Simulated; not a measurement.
# Two runs on CoO

System: CoO (R-3m, 2 atoms in the cell).
Method of run A: DFT PBEsol, scalar-relativistic, plane waves, PAW, spin-polarised.

The structure derives from a Materials Project entry. Text and figures count atoms from 1; the logs count them from 0 in places.

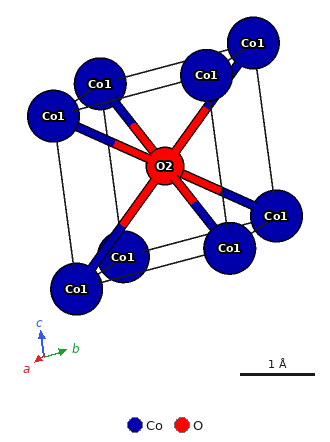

Fig. 1: The structure (ball-and-stick view of the cell of the calculation, seen slightly off an axis; atoms are numbered from 1 in the order of the input). An atom can appear more than once, as a periodic image. Near neighbours in the periodic cell (some may lie outside the picture): Co has 6 O at 2.12 Å; O has 6 Co at 2.12 Å.

**Input, run A**
```yaml
crystal:
  lattice:
    - [1.5054695445, 0.8691832468, 2.4399269062]
    - [-1.5054695445, 0.8691832468, 2.4399269062]
    - [0.0, -1.7383664936, 2.4399269062]
  atoms:
    - { symbol: Co, position: [0.0, 0.0, 0.0] }
    - { symbol: O, position: [0.5, 0.5, 0.5] }
basis:
  ecutwfc: 420
kpoints:
  mp_grid: { grid: [18, 18, 18] }
hamiltonian:
  xc: pbesol
scf:
  occupations: { method: gaussian, width: 0.1 }
  lower_state_search: "off"
output:
  forces: true
  stress: true
  eigenvalues: true
magnetization:
  spin_polarized: true
  initial_magnetization: 0.0
  spin_locking: { lock_magnetization: hard }
```

Command:
```bash
dft run input.yaml --threads 1 --pin off --max-ram 2560MiB --backend cpu --events-out ev --progress --plain --runs-dir out
```

Hardware: 1 thread of AMD EPYC (Zen 3), 32 GiB of memory available, shared host.

**Output, shortened to warnings, some set-up lines, iterations and results (run A)**
```
Warning: output.stress: scf.convergence.dr2_threshold = 1e-7 eV (the SCF's general default) is looser than the 2e-10 eV advised for a printed stress (1e-10 eV for each atom of the cell: 2). What an SCF threshold leaves in a stress goes as its square root, and in the free energy as the threshold itself, and one threshold admits the most on a small cell: of the crystals measured, under no hybrid …
Basis set: ecut = 420 eV, 339 PW (Γ), exchange–correlation on 48×48×48 points (8 copies of the dense FFT grid, shifted against one another)
Symmetry: 12 space group operations
k-points: 580 of 5832
Initial density: superposition of atomic densities (chi_scale 0.1, normalization cell, long waves kept (reshape's long-wave potential 0.00 eV rms))
[...]
SCF iter   1: F=—  HF=-5656.456111 eV  |F-HF|=—  |Δ(HF+E_count)|=         —  Δρ=2.70e-1 (↑2.70e-1 ↓2.70e-1)  dr2=4.63e1  dr2_m=0.00e0  M=0.000 μB ∫|m|=0.000 μB  β_m=0.30  …
SCF iter   2: F=—  HF=-5652.377941 eV  |F-HF|=—  |Δ(HF+E_count)|=    4.08e0  Δρ=9.89e-2 (↑9.89e-2 ↓9.89e-2)  dr2=2.56e0  dr2_m=0.00e0  M=0.000 μB ∫|m|=0.000 μB  β_m=0.27  …
SCF iter   3: F=—  HF=-5651.856479 eV  |F-HF|=—  |Δ(HF+E_count)|=   5.21e-1  Δρ=5.24e-2 (↑5.24e-2 ↓5.24e-2)  dr2=5.16e-1  dr2_m=0.00e0  M=0.000 μB ∫|m|=0.000 μB  β_m=0.52  …
SCF iter   4: F=—  HF=-5651.786678 eV  |F-HF|=—  |Δ(HF+E_count)|=   6.98e-2  Δρ=8.84e-3 (↑8.84e-3 ↓8.84e-3)  dr2=4.29e-2  dr2_m=0.00e0  M=0.000 μB ∫|m|=0.000 μB  β_m=0.56  …
SCF iter   5: F=—  HF=-5651.784552 eV  |F-HF|=—  |Δ(HF+E_count)|=   2.13e-3  Δρ=6.29e-3 (↑6.29e-3 ↓6.29e-3)  dr2=2.52e-2  dr2_m=0.00e0  M=0.000 μB ∫|m|=0.000 μB  β_m=0.51  …
SCF iter   6: F=—  HF=-5651.783805 eV  |F-HF|=—  |Δ(HF+E_count)|=   7.47e-4  Δρ=5.92e-3 (↑5.92e-3 ↓5.92e-3)  dr2=2.09e-2  dr2_m=0.00e0  M=0.000 μB ∫|m|=0.000 μB  β_m=0.52  …
SCF iter   7: F=—  HF=-5651.781849 eV  |F-HF|=—  |Δ(HF+E_count)|=   1.96e-3  Δρ=2.93e-3 (↑2.93e-3 ↓2.93e-3)  dr2=4.99e-3  dr2_m=0.00e0  M=0.000 μB ∫|m|=0.000 μB  β_m=0.57  …
SCF iter   8: F=—  HF=-5651.781352 eV  |F-HF|=—  |Δ(HF+E_count)|=   4.97e-4  Δρ=1.57e-3 (↑1.57e-3 ↓1.57e-3)  dr2=1.42e-3  dr2_m=0.00e0  M=0.000 μB ∫|m|=0.000 μB  β_m=0.79  …
SCF iter   9: F=—  HF=-5651.781152 eV  |F-HF|=—  |Δ(HF+E_count)|=   2.00e-4  Δρ=4.22e-4 (↑4.22e-4 ↓4.22e-4)  dr2=1.04e-4  dr2_m=0.00e0  M=0.000 μB ∫|m|=0.000 μB  β_m=0.85  …
SCF iter  10: F=—  HF=-5651.781136 eV  |F-HF|=—  |Δ(HF+E_count)|=   1.61e-5  Δρ=1.83e-5 (↑1.83e-5 ↓1.83e-5)  dr2=1.82e-7  dr2_m=0.00e0  M=0.000 μB ∫|m|=0.000 μB  β_m=0.87  …
SCF iter  11: F=—  HF=-5651.781134 eV  |F-HF|=—  |Δ(HF+E_count)|=   2.09e-6  Δρ=3.29e-6 (↑3.29e-6 ↓3.29e-6)  dr2=1.87e-9  dr2_m=0.00e0  M=0.000 μB ∫|m|=0.000 μB  β_m=0.85  …
SCF iter  12: F=-5651.781134 eV  HF=-5651.781134 eV  |F-HF|=1.74e-10  |Δ(HF+E_count)|=  3.37e-10  Δρ=6.12e-7 (↑6.12e-7 ↓6.12e-7)  dr2=1.99e-10  dr2_m=0.00e0  M=0.000 μB …
SCF 1 converged in 12 iterations: F = -5651.781134 eV  dr2 = 1.99e-10
SCF converged after 12 iterations
Stability checked in part: among states of this total moment the steps that led to this state did not find it unstable. No probe was made; neither looks for a lower state of another moment (fixed_total_moment; see scf.lower_state_search)
Magnetization: 0.0000 μB (11.5000 up, 11.5000 down)
Absolute magnetization: 0.0000 μB (∫|ρ↑−ρ↓|)
Spin contamination: 0.0000 ħ² per cell (⟨S²⟩ above its minimum at these occupations)
Per-site moments (μB) at R_I (Å): [(0.0, 0.876038603632342), (0.0, 0.876038603632342)]
Free energy (F): -5651.781134 eV
Harris-Foulkes:  -5651.781134 eV  (|F-HF|=1.74e-10)
Internal energy: -5651.758160 eV  (E = F + TS)
E sigma→0 (E₀):  -5651.769647 eV
Entropy (-TS):   -0.022974 eV (-11.487 meV/atom)
Fermi energy:    13.669110 (↑ 13.669110, ↓ 13.669110) eV
--- Per-component energies (eV) ---
  E_band       = -297.389079
  E_kinetic    = 618.169704
  E_local      = -3426.728373  (includes V_loc(G=0)·N_el)
  E_nonlocal   = 516.041142
  E_hartree    = 1407.836922
  E_xc         = -226.068295
  E_vxc        = -292.042894  (∫ρ·V_xc dr)
  E_paw        = -1638.551171  (= ΣΔE_a)
  E_vpaw       = -528.505936  (= ΣTr[D̂ρ^β])
  E_aug_tail   = 0.002480  (compensation charges beyond the density's cutoff)
  E_ewald      = -2902.684276
  E_core_change = 0.223707  (= ΣΔE_core)
  E_smearing   = -0.022974  (= −TS)
  E_closure    = -0.000000  (closes the sum)
  Σ components = -5651.781134   (vs F -5651.781134, Δ=0.00e0)
--- Forces (eV/Å), atoms counted from 1 ---
  atom   1  Co    -0.00000000    -0.00000000     0.00000000
  atom   2  O      0.00000000    -0.00000000    -0.00000000
  max |Σ_I F_I| component: 4.21e-30 eV/Å
--- Stress (GPa, compression-positive) ---
      -27.452052       0.000000      -0.000000
        0.000000     -27.452052      -0.000000
       -0.000000      -0.000000     -27.059034
  P = ⅓ Tr σ = -27.3210 GPa (-273.210 kbar)
```

Run B used a changed input.

**The two runs side by side**

```csv
quantity,run A,run B
outcome,converged,converged
free energy per atom (eV),−2825.8906,−2814.3833
"energy per atom, smearing taken to zero (eV)",−2825.8848,−2814.3818
gap on the mesh (eV),0.00,0.00
net moment of the cell (μB),0.00,8.00
absolute moment of the cell (μB),0.00,8.00
pressure (GPa),−27.32,156.75
largest force (eV/Å),0.000,0.000
SCF iterations,12,10
irreducible k-points,580,580
plane waves at Γ,339,339
wall time (shared host),15 s,28 s
```

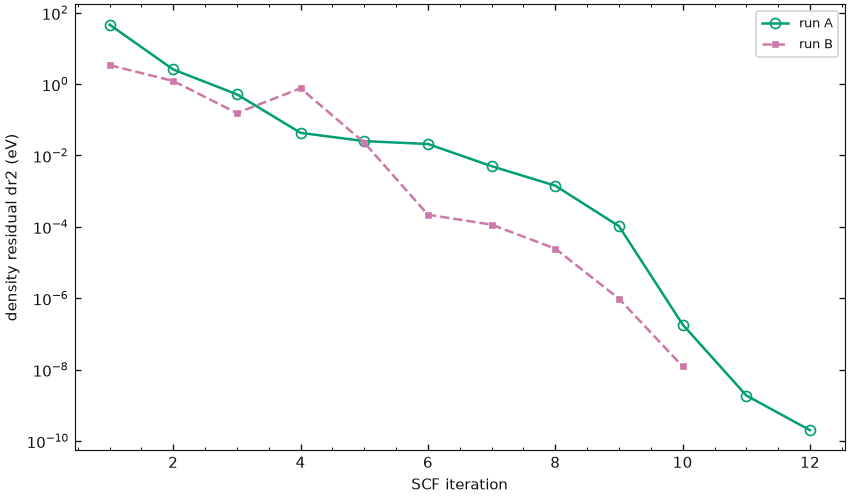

Fig. 2: Convergence of the two runs: density residual dr2 against the SCF iteration. Run A takes 12 iterations in all, and run B takes 10.

Which change of the input explains these differences?

The change (lines with − go, lines with + come):
```diff
-  initial_magnetization: 0.0
+  initial_magnetization: 8.0
```

The total moment is fixed by the input in run A and run B, so the state need not be the lowest. With the same functional and potentials, run B lies 11507.3 meV per atom higher. The net moment of the cell goes from 0.00 to 8.00 μB. The pressure goes from −27.32 to 156.75 GPa. The SCF takes 10 iterations against 12. On the same kind of shared host run B took about 1.8 times as long.

**Output, shortened to warnings, some set-up lines, iterations and results (run B)**
```
Warning: output.stress: scf.convergence.dr2_threshold = 1e-7 eV (the SCF's general default) is looser than the 2e-10 eV advised for a printed stress (1e-10 eV for each atom of the cell: 2). What an SCF threshold leaves in a stress goes as its square root, and in the free energy as the threshold itself, and one threshold admits the most on a small cell: of the crystals measured, under no hybrid …
Basis set: ecut = 420 eV, 339 PW (Γ), exchange–correlation on 48×48×48 points (8 copies of the dense FFT grid, shifted against one another)
Symmetry: 12 space group operations
k-points: 580 of 5832
Initial density: superposition of atomic densities (chi_scale 0.1, normalization cell, long waves kept (reshape's long-wave potential 0.00 eV rms))
[...]
SCF iter   1: F=—  HF=-5627.951751 eV  |F-HF|=—  |Δ(HF+E_count)|=         —  Δρ=1.53e-1 (↑1.53e-1 ↓5.96e-2)  dr2=3.39e0  dr2_m=1.63e0  M=8.000 μB ∫|m|=8.000 μB  β_m=0.30  …
SCF iter   2: F=—  HF=-5628.064181 eV  |F-HF|=—  |Δ(HF+E_count)|=   1.12e-1  Δρ=1.06e-1 (↑1.06e-1 ↓1.02e-1)  dr2=1.22e0  dr2_m=1.51e0  M=8.000 μB ∫|m|=8.000 μB  β_m=0.65  …
SCF iter   3: F=—  HF=-5628.640036 eV  |F-HF|=—  |Δ(HF+E_count)|=   5.76e-1  Δρ=4.84e-2 (↑4.84e-2 ↓3.53e-2)  dr2=1.54e-1  dr2_m=2.21e-1  M=8.000 μB ∫|m|=8.000 μB  β_m=0.71  …
SCF iter   4: F=—  HF=-5628.865543 eV  |F-HF|=—  |Δ(HF+E_count)|=   2.26e-1  Δρ=7.07e-2 (↑1.87e-2 ↓7.07e-2)  dr2=7.62e-1  dr2_m=2.13e-1  M=8.000 μB ∫|m|=8.000 μB  β_m=0.75  …
SCF iter   5: F=—  HF=-5628.770023 eV  |F-HF|=—  |Δ(HF+E_count)|=   9.55e-2  Δρ=9.40e-3 (↑5.00e-3 ↓9.40e-3)  dr2=2.28e-2  dr2_m=2.89e-3  M=8.000 μB ∫|m|=8.000 μB  β_m=0.72  …
SCF iter   6: F=—  HF=-5628.766416 eV  |F-HF|=—  |Δ(HF+E_count)|=   3.61e-3  Δρ=1.42e-3 (↑3.43e-4 ↓1.42e-3)  dr2=2.18e-4  dr2_m=1.20e-4  M=8.000 μB ∫|m|=8.000 μB  β_m=0.82  …
SCF iter   7: F=—  HF=-5628.766516 eV  |F-HF|=—  |Δ(HF+E_count)|=   1.00e-4  Δρ=7.99e-4 (↑2.03e-4 ↓7.99e-4)  dr2=1.15e-4  dr2_m=1.99e-5  M=8.000 μB ∫|m|=8.000 μB  β_m=0.85  …
SCF iter   8: F=—  HF=-5628.766513 eV  |F-HF|=—  |Δ(HF+E_count)|=   3.30e-6  Δρ=3.63e-4 (↑7.72e-5 ↓3.63e-4)  dr2=2.44e-5  dr2_m=4.25e-6  M=8.000 μB ∫|m|=8.000 μB  β_m=0.93  …
SCF iter   9: F=—  HF=-5628.766507 eV  |F-HF|=—  |Δ(HF+E_count)|=   5.45e-6  Δρ=7.30e-5 (↑1.45e-5 ↓7.30e-5)  dr2=9.68e-7  dr2_m=1.85e-7  M=8.000 μB ∫|m|=8.000 μB  β_m=0.91  …
SCF iter  10: F=-5628.766507 eV  HF=-5628.766507 eV  |F-HF|=9.06e-9  |Δ(HF+E_count)|=   5.18e-8  Δρ=8.59e-6 (↑1.22e-6 ↓8.59e-6)  dr2=1.22e-8  dr2_m=3.27e-9  M=8.000 μB …
SCF 1 converged in 10 iterations: F = -5628.766507 eV  dr2 = 1.22e-8
SCF converged after 10 iterations
Stability checked in part: among states of this total moment the steps that led to this state did not find it unstable. No probe was made; neither looks for a lower state of another moment (fixed_total_moment; see scf.lower_state_search)
Magnetization: 8.0000 μB (15.5000 up, 7.5000 down)
Absolute magnetization: 8.0000 μB (∫|ρ↑−ρ↓|, with the PAW one-centre terms)
Spin contamination: 0.0031 ħ² per cell (⟨S²⟩ above its minimum at these occupations)
Per-site moments (μB) at R_I (Å): [(4.203048570945736, 0.876038603632342), (2.0066608448414174, 0.876038603632342)]
Free energy (F): -5628.766507 eV
Harris-Foulkes:  -5628.766507 eV  (|F-HF|=9.06e-9)
Internal energy: -5628.760872 eV  (E = F + TS)
E sigma→0 (E₀):  -5628.763690 eV
Entropy (-TS):   -0.005635 eV (-2.817 meV/atom)
Fermi energy:    16.639396 (↑ 23.732323, ↓ 9.546469) eV
--- Per-component energies (eV) ---
  E_band       = -353.218012
  E_kinetic    = 629.552997
  E_local      = -3303.486758  (includes V_loc(G=0)·N_el)
  E_nonlocal   = 483.290786
  E_hartree    = 1312.172745
  E_xc         = -232.421124
  E_vxc        = -300.478213  (∫ρ·V_xc dr)
  E_paw        = -1615.411298  (= ΣΔE_a)
  E_vpaw       = -486.439670  (= ΣTr[D̂ρ^β])
  E_aug_tail   = 0.002348  (compensation charges beyond the density's cutoff)
  E_ewald      = -2902.684276
  E_core_change = 0.223707  (= ΣΔE_core)
  E_smearing   = -0.005635  (= −TS)
  E_closure    = 0.000000  (closes the sum)
  Σ components = -5628.766507   (vs F -5628.766507, Δ=0.00e0)
--- Forces (eV/Å), atoms counted from 1 ---
  atom   1  Co     0.00000000     0.00000000    -0.00000000
  atom   2  O     -0.00000000     0.00000000    -0.00000000
  max |Σ_I F_I| component: 5.26e-30 eV/Å
--- Stress (GPa, compression-positive) ---
      156.867663      -0.000000       0.000000
       -0.000000     156.867663      -0.000000
        0.000000      -0.000000     156.508540
  P = ⅓ Tr σ = 156.7480 GPa (1567.480 kbar)
```

For both runs: Warnings: the SCF threshold is looser than advised for the printed stress. For run A: The cell is under a tension of 27 GPa at this level, so it is not at its equilibrium volume. For run B: The cell is under a pressure of 157 GPa at this level, so it is not at its equilibrium volume.
